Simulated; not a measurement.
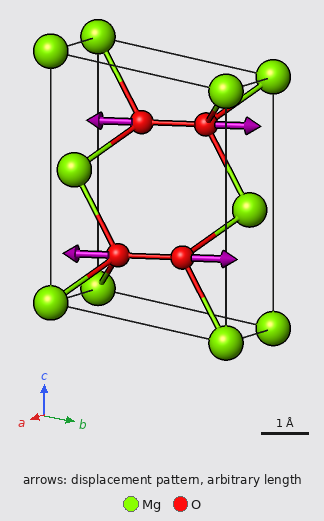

One vibrational mode of a crystal of MgO₂ at the zone centre of a doubled cell. The purple arrows are the displacements of the atoms (eigenvector over the root of the mass), of arbitrary overall length and sign. The picture is a ball-and-stick view of the cell of the calculation, seen slightly off an axis.

Computed with an electronic-structure code, DFT r2SCAN, scalar-relativistic, plane waves, PAW. Set-up: plane-wave cutoff 500 eV; k-point mesh 8 × 8 × 4; occupations gaussian; smearing width 0.05 eV; no spin polarisation.

Frequencies are those without the non-analytic (LO–TO) term.

**Describe the mode and give its frequency.**

This is a non-degenerate mode at 971 cm⁻¹, the highest level (the three translations aside). The Mg atoms stay at rest; all motion is roughly along [1 2 0] of the drawn cell; atoms of one kind move against one another, with no net shift of their sublattice; it stretches short O–O bonds (1.47 Å). It repeats in both halves of the doubled cell: it is a zone-centre mode of the crystal.

The r2SCAN phonon run behind this took 3.6 min of wall time on 2 threads of Arm Neoverse V2, with a peak memory of 1.8 GiB. Command: `dft run input.yaml --threads 2 --pin off --max-ram 5120MiB --backend cpu --events-out ev --progress --plain --runs-dir out`. The host was shared with other jobs. The program was a development build.
